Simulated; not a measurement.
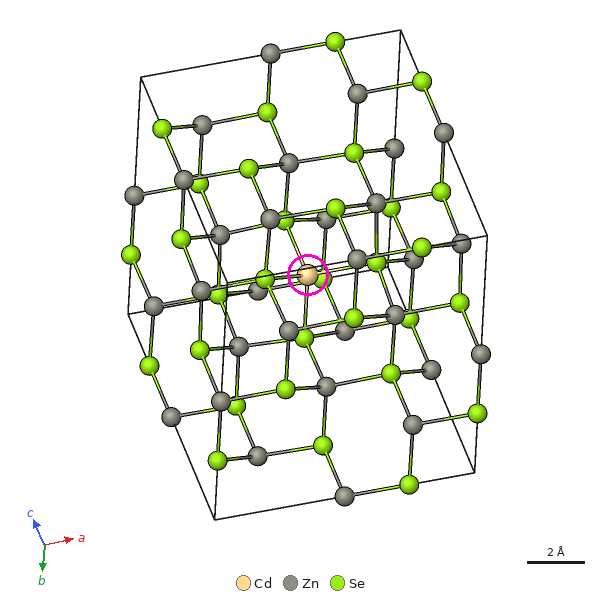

A ball-and-stick rendering, viewed from a general direction. The lines enclose the supercell; boundary atoms appear with their images. The host is ZnSe, in a cell of 32 sites, and the cell is neutral. A ring marks the defect's site.

What defect is present?

Cadmium on a zinc site (a substitutional impurity). It is bonded to four Se in a tetrahedral arrangement at about 2.6 Å.

The atoms were relaxed in the host's cell with DFT PBEsol, scalar-relativistic, plane waves, PAW.

Run time: the PBEsol relaxation behind this (32 atoms in its input) needed 59 s on 8 threads of Arm Neoverse V1, with a peak memory of 2.3 GiB. The machine was shared, so the time is rough. The program was a development build.
